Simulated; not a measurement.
## A series of single points on HgTe

System: HgTe (4 atoms in the cell).
Method: DFT PBEsol, scalar-relativistic, plane waves, PAW, no spin polarisation.

The 7 runs differ only in the geometry, by a shift of atoms along one path in a fixed cell. The shift s is measured from run 4: Hg2 moves along the Cartesian direction (0.00, −1.00, 0.00), and Hg1, Te3 and Te4 with it in fixed proportion. The structure derives from a Materials Project entry.

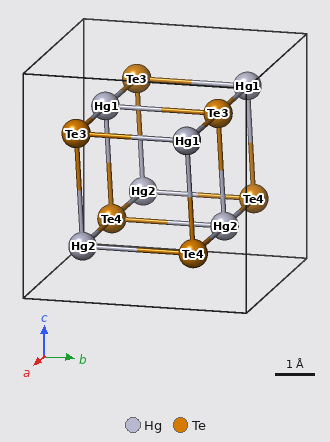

Figure 1. The structure of run 4 (ball-and-stick view of the cell 2 times as large as that of the calculation, set on its symmetry axes, seen slightly off an axis; atoms are numbered from 1 in the order of the input). An atom can appear more than once, as a periodic image.

## Input of run 4
```yaml
crystal:
  lattice:
    - [2.9995453784, -3.0001352822, 0.0]
    - [2.9995453784, 3.0001352822, 0.0]
    - [0.0, 0.0, 6.0086701413]
  atoms:
    - { symbol: Hg, position: [0.26648415, 0.73351585, 0.75] }
    - { symbol: Hg, position: [0.73351585, 0.26648415, 0.25] }
    - { symbol: Te, position: [0.7622027845, 0.2377972155, 0.75] }
    - { symbol: Te, position: [0.2377972155, 0.7622027845, 0.25] }
basis:
  ecutwfc: 420
kpoints:
  mp_grid: { grid: [12, 12, 8] }
hamiltonian:
  xc: pbesol
scf:
  occupations: { method: gaussian, width: 0.15 }
output:
  forces: true
  stress: true
  eigenvalues: true
```

Command:
```bash
dft run input.yaml --threads 2 --pin off --max-ram 5120MiB --backend cpu --events-out ev --progress --plain --runs-dir out
```

Lattice vectors (Å) and fractional positions of run 4:
```
   2.999545   -3.000135    0.000000
   2.999545    3.000135    0.000000
   0.000000    0.000000    6.008670
Hg  0.266484  0.733516  0.750000
Hg  0.733516  0.266484  0.250000
Te  0.762203  0.237797  0.750000
Te  0.237797  0.762203  0.250000
```

Run 6 differs from it as follows:
```diff
-    - { symbol: Hg, position: [0.26648415, 0.73351585, 0.75] }
-    - { symbol: Hg, position: [0.73351585, 0.26648415, 0.25] }
-    - { symbol: Te, position: [0.7622027845, 0.2377972155, 0.75] }
-    - { symbol: Te, position: [0.2377972155, 0.7622027845, 0.25] }
+    - { symbol: Hg, position: [0.1998204895, 0.8001795105, 0.75] }
+    - { symbol: Hg, position: [0.8001795105, 0.1998204895, 0.25] }
+    - { symbol: Te, position: [0.7128584765, 0.2871415235, 0.75] }
+    - { symbol: Te, position: [0.2871415235, 0.7128584765, 0.25] }
```

## Results, with one run withheld

| run | shift s of Hg2 (Å) | free energy per atom, from the lowest run given (meV) | pressure (GPa) | force along the path (eV/Å) |
| --- | --- | --- | --- | --- |
| 1 | −0.3000 | 28.00 | −0.14 | 0.574 |
| 2 | −0.2000 | 15.17 | −0.08 | 0.450 |
| 3 | −0.1000 | 5.67 | −0.01 | 0.306 |
| 4 | 0.0000 | 0.00 | 0.04 | 0.148 |
| 5 | 0.2000 | 0.08 | 0.04 | −0.151 |
| 6 | 0.4000 | ? | ? | ? |
| 7 | 0.5000 | 28.31 | −0.14 | −0.576 |

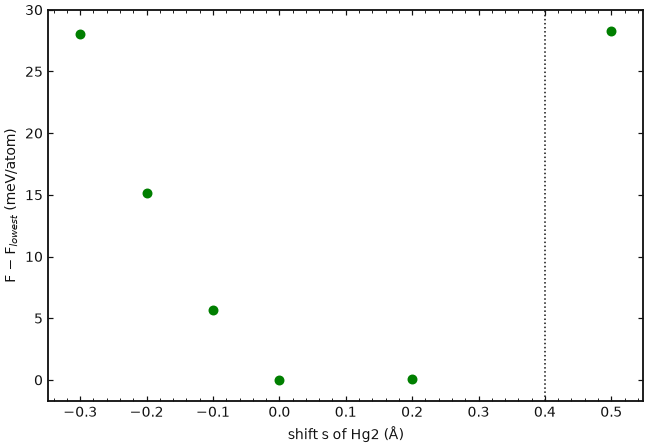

Figure 2. Free energy per atom of the runs given; the dotted line marks run 6.

What should run 6 give?

A cubic polynomial in the coordinate, fitted to the 6 runs given, misses them by at most 0.13 meV per atom. With x = s − 0.0167, it reads F = −0.49776 − 31.433 x + 186.61 x² + 3.7091 x³ (meV per atom). At run 6 it gives 15.08 meV per atom, and the run itself gives 15.41. The slope of the fit gives a force −dF/ds of −0.453 eV/Å along the path (summed over the atoms that move), and the printed forces give −0.453 eV/Å. The fit has its minimum at s = 0.1007 Å.

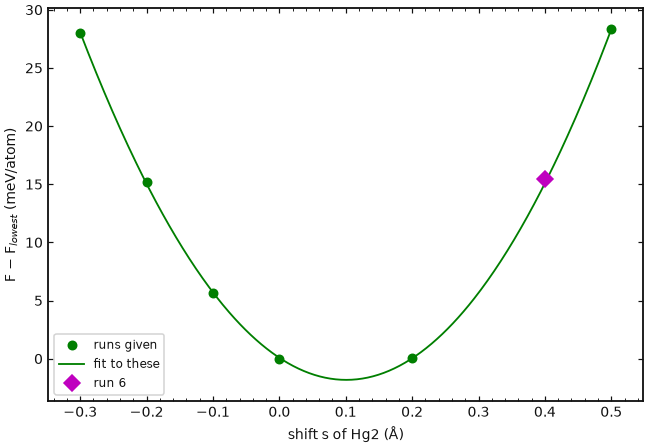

Figure 3. The fit and the withheld run.

## Output, shortened to warnings, some set-up lines, iterations and results (run 6)
```
Basis set: ecut = 420 eV, 2101 PW (Γ), exchange–correlation on 60×60×90 points (8 copies of the dense FFT grid, shifted against one another)
Symmetry: 8 space group operations
k-points: 215 of 1152
Initial density: superposition of atomic densities (neutral atoms: chi_scale 0, normalization atom), corrected by the library's trained network
[...]
SCF iter   1: F=—  HF=-41139.239449 eV  |F-HF|=—  |Δ(HF+E_count)|=         —  Δρ=3.47e-3  dr2=1.57e-2  ethr=1.77e-3  ⟨swp⟩=7.6  Hψ=37419  notcnv=0  defer=96
SCF iter   2: F=—  HF=-41139.235125 eV  |F-HF|=—  |Δ(HF+E_count)|=   4.32e-3  Δρ=2.31e-3  dr2=4.33e-3  ethr=2.19e-5  ⟨swp⟩=2.0  Hψ=18543  notcnv=0  defer=104
SCF iter   3: F=—  HF=-41139.233542 eV  |F-HF|=—  |Δ(HF+E_count)|=   1.58e-3  Δρ=5.19e-4  dr2=4.17e-4  ethr=6.02e-6  ⟨swp⟩=2.0  Hψ=16282  notcnv=0  defer=104
SCF iter   4: F=—  HF=-41139.233417 eV  |F-HF|=—  |Δ(HF+E_count)|=   1.24e-4  Δρ=1.10e-4  dr2=1.69e-5  ethr=5.79e-7  ⟨swp⟩=2.0  Hψ=12799  notcnv=0  defer=104
SCF iter   5: F=—  HF=-41139.233416 eV  |F-HF|=—  |Δ(HF+E_count)|=   1.43e-6  Δρ=2.06e-5  dr2=2.76e-7  ethr=2.35e-8  ⟨swp⟩=2.0  Hψ=15032  notcnv=0  defer=104
SCF iter   6: F=-41139.233416 eV  HF=-41139.233416 eV  |F-HF|=3.32e-9  |Δ(HF+E_count)|=   1.53e-8  Δρ=4.70e-6  dr2=1.53e-8  ethr=1.39e-10  ⟨swp⟩=10.4  Hψ=45647  notcnv=0
SCF 1 converged in 6 iterations: F = -41139.233416 eV  dr2 = 1.53e-8
SCF converged after 6 iterations
Free energy (F): -41139.233416 eV
Harris-Foulkes:  -41139.233416 eV  (|F-HF|=3.32e-9)
Internal energy: -41139.203864 eV  (E = F + TS)
E sigma→0 (E₀):  -41139.218640 eV
Entropy (-TS):   -0.029552 eV (-7.388 meV/atom)
Fermi energy:    11.816572 eV
--- Per-component energies (eV) ---
  E_band       = -1313.739151
  E_kinetic    = 1569.344219
  E_local      = -7750.043751  (includes V_loc(G=0)·N_el)
  E_nonlocal   = -463.440599
  E_hartree    = 3854.715557
  E_xc         = -685.009421
  E_vxc        = -732.260079  (∫ρ·V_xc dr)
  E_paw        = -28770.138549  (= ΣΔE_a)
  E_vpaw       = -1646.767186  (= ΣTr[D̂ρ^β])
  E_aug_tail   = 0.001412  (compensation charges beyond the density's cutoff)
  E_ewald      = -8896.039666
  E_core_change = 1.406933  (= ΣΔE_core)
  E_smearing   = -0.029552  (= −TS)
  E_closure    = 0.000000  (closes the sum)
  Σ components = -41139.233416   (vs F -41139.233416, Δ=0.00e0)
--- Forces (eV/Å), atoms counted from 1 ---
  atom   1  Hg     0.00000000    -0.17406207     0.00000000
  atom   2  Hg     0.00000000     0.17406207     0.00000000
  atom   3  Te     0.00000000    -0.07095736     0.00000000
  atom   4  Te     0.00000000     0.07095736     0.00000000
  max |Σ_I F_I| component: 2.78e-17 eV/Å
--- Stress (GPa, compression-positive) ---
       -0.223491       0.000000       0.000000
        0.000000       0.628160       0.000000
        0.000000       0.000000      -0.636948
  P = ⅓ Tr σ = -0.0774 GPa (-0.774 kbar)
```

Notes: Spin–orbit coupling is left out, which matters for Hg.

Timing: 7 timed runs behind this (PBEsol single point; inputs of 4 atoms) took 10 to 12 s of wall time each (median 11 s), on 2 threads of Intel Xeon 6975P-C (Granite Rapids). The hosts were shared, and the program was a development build.
